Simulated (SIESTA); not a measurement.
## A series of single points on TiS2

System: TiS2 (3 atoms in the cell).
Method: Kohn-Sham DFT of a periodic cell, PBEsol, PseudoDojo 0.4 standard, converted to PSML, no spin polarisation (SIESTA 5.4.2).

The 7 runs differ only in the geometry, by an even scaling of the cell at fixed fractional positions. The structure derives from an entry of the Crystallography Open Database.

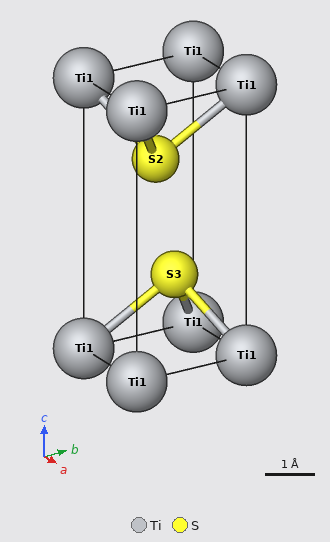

Figure 1. The structure of run 4 (ball-and-stick view of the cell of the calculation, seen slightly off an axis; atoms are numbered from 1 in the order of the input). An atom can appear more than once, as a periodic image.

**Input of run 4**
```
SystemName                      TiS2
SystemLabel                     TiS2
NumberOfSpecies                 2
NumberOfAtoms                   3
%block ChemicalSpeciesLabel
  1  22 Ti
  2  16 S
%endblock ChemicalSpeciesLabel

LatticeConstant                 1.0 Ang
%block LatticeVectors
     3.4120000000     0.0000000000     0.0000000000
    -1.7060000000     2.9548786777     0.0000000000
     0.0000000000     0.0000000000     5.6950000000
%endblock LatticeVectors
AtomicCoordinatesFormat         Fractional
%block AtomicCoordinatesAndAtomicSpecies
     0.0000000000     0.0000000000     0.0000000000  1  Ti
     0.6666666667     0.3333333333     0.7500000000  2  S
     0.3333333333     0.6666666667     0.2500000000  2  S
%endblock AtomicCoordinatesAndAtomicSpecies

%block kgrid.MonkhorstPack
    9   0   0  0.0
    0   9   0  0.0
    0   0   5  0.0
%endblock kgrid.MonkhorstPack
XC.Functional                   GGA
XC.Authors                      PBEsol
PAO.BasisSize                   DZP
PAO.EnergyShift                 0.003 Ry
Mesh.Cutoff                     800 Ry
OccupationFunction              FD
ElectronicTemperature           0.05 eV
MaxSCFIterations                120
SCF.MustConverge                false
SCF.Mixer.Method                Pulay
SCF.Mixer.Weight                0.25
SCF.Mixer.History               8
SCF.DM.Tolerance                5.0e-05
SCF.H.Tolerance                 1.0e-03 eV
WriteForces                     true
Charge.Mulliken                 end
%block PAO.Basis
  Ti 5
  n=3 0 2
    3.151 0.000
  n=4 0 2
    8.703 0.000
  n=3 1 2
    3.568 0.000
  n=4 1 1
    8.703
  n=3 2 2
    6.267 0.000
%endblock PAO.Basis
```

Command:
```bash
siesta TiS2.fdf > TiS2.out 2>&1
```

Run 3 differs from it as follows:
```diff
-     3.4120000000     0.0000000000     0.0000000000
-    -1.7060000000     2.9548786777     0.0000000000
-     0.0000000000     0.0000000000     5.6950000000
+     3.3890999812     0.0000000000     0.0000000000
+    -1.6945499906     2.9350466796     0.0000000000
+     0.0000000000     0.0000000000     5.6567773718
```

**Results, with one run withheld**

| run | volume per atom (Å³) | free energy per atom, from the lowest run given (meV) | pressure (GPa) |
| --- | --- | --- | --- |
| 1 | 17.991 | 6.01 | 3.74 |
| 2 | 18.374 | 0.00 | 1.34 |
| 3 | 18.756 | ? | ? |
| 4 | 19.139 | 3.89 | −2.83 |
| 5 | 19.522 | 12.79 | −4.59 |
| 6 | 19.905 | 25.71 | −6.18 |
| 7 | 20.287 | 42.27 | −7.64 |

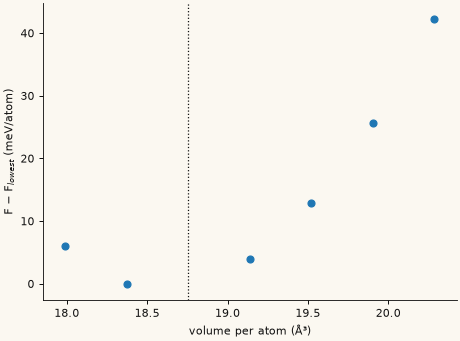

Figure 2. Free energy per atom of the runs given; the dotted line marks run 3.

Fit the runs given and predict run 3.

A cubic polynomial in V^(−2/3) (the Birch–Murnaghan form), fitted to the 6 runs given, misses them by at most 0.01 meV per atom. With x = V^(−2/3) − 0.13959 Å⁻², it reads F = 4.5285 − 3840.8 x + 6.7549e+05 x² − 1.3811e+05 x³ (meV per atom). At run 3 it gives −0.53 meV per atom, and the run itself gives −0.54. The slope of the fit gives a pressure −dF/dV of −0.85 GPa there, and the run prints −0.84 GPa. The fit has its minimum at 18.603 Å³ per atom, where V d²F/dV² gives 105 GPa. Cell shape and fractional positions are held, so this is the stiffness under even scaling; the relaxed bulk modulus wasn't computed and can be far lower in a crystal of layers, chains or molecules like this one.

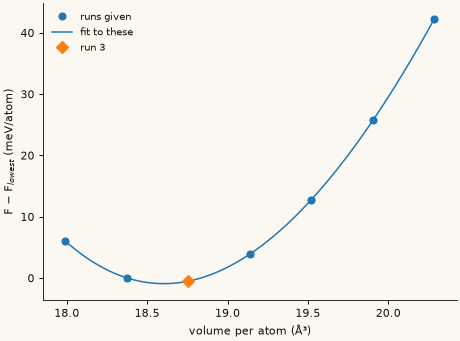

Figure 3. The fit and the withheld run.

**Some lines of the output (run 3)**
```
[...]
outcell: Cell volume (Ang**3)        :     56.2689
stepf: Fermi-Dirac step function
siesta: Etot    =     -2212.893197
siesta: FreeEng =     -2212.893198
        iscf     Eharris(eV)        E_KS(eV)     FreeEng(eV)     dDmax    Ef(eV) dHmax(eV)
siesta: E_KS(eV) =            -2216.6581
siesta: E_KS - E_eggbox =     -2216.6581
siesta: Etot    =     -2216.658118
siesta: FreeEng =     -2216.664293
siesta:         Fermi =      -6.005738
siesta: Cell volume =         56.268907 Ang**3
    Orbital volume contribution        =           2.655060 eV
```

Notes: Points of doubt noted for this run: mulliken charges of long orbitals. With a small basis of atomic orbitals these values can differ much from converged plane-wave results.

Timing: 7 timed runs behind this (PBEsol single point; inputs of 3 atoms) took 50 to 56 s of wall time each (median 52 s), on one thread of Arm Neoverse V1. The hosts were shared with other jobs, which can slow a run.
